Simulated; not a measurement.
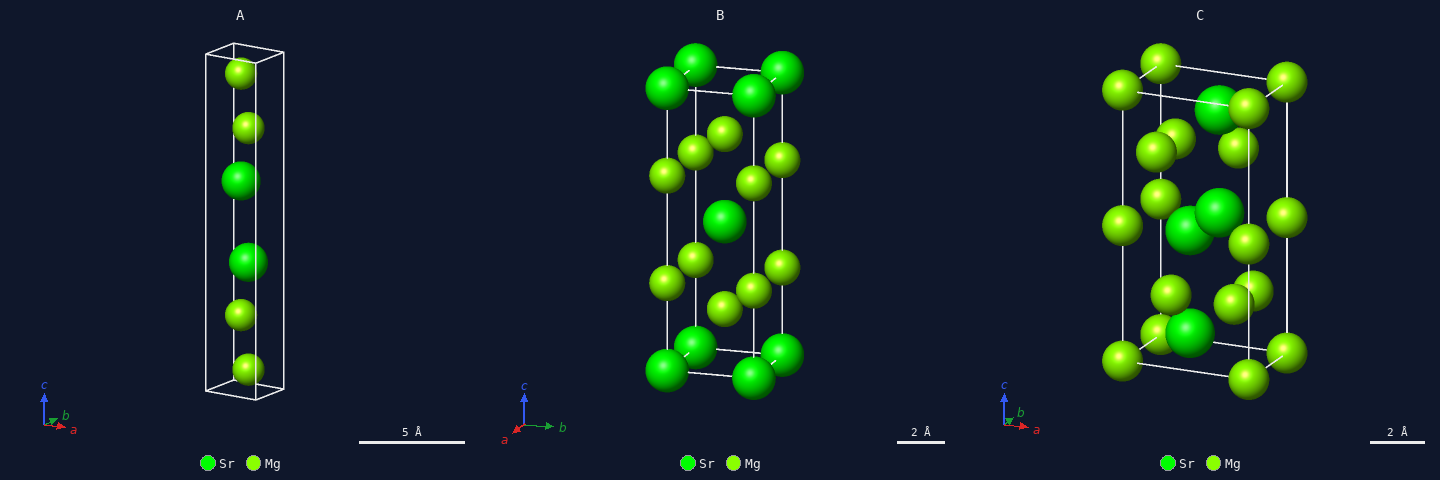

Three structures of SrMg$_{2}$, each relaxed to rest (conventional cells in solid outline, small ones repeated, each panel with its own scale). Method: DFT PBE, scalar-relativistic, plane waves, PAW, without spin polarisation.

Give the type and space group of each panel.

Answer. A: 6 atoms a cell on a primitive hexagonal lattice, P-3m1; B: 6 atoms a cell on a body-centred tetragonal lattice, I4/mmm; C: 12 atoms a cell on a primitive hexagonal lattice, P6_3/mmc.

Rank them by energy, lowest first.

Answer. C, then B (+87 meV/atom) and A (+277 meV/atom), energies at zero smearing.

Collect the results in a table.

Answer.
| panel | structure | E − E(lowest) (meV/atom) | volume (Å³/atom) | gap (eV) |
| --- | --- | --- | --- | --- |
| C | P6_3/mmc | 0 | 31.4 | metal |
| B | I4/mmm | 87 | 32.0 | metal |
| A | P-3m1 | 277 | 33.6 | metal |

Some of these may be structure types tried for this composition rather than known phases, and the most stable form need not be among them. Gaps are taken on the k-mesh, the band path or extra points of each run.

Timing: 3 timed runs behind this (PBE cell relaxation; inputs of 3 to 12 atoms) took 1.8 to 6.7 min of wall time each, on one thread of various AMD EPYC, Arm Neoverse and Intel Xeon processors. The hosts were shared, so the times are rough. The program was a development build.
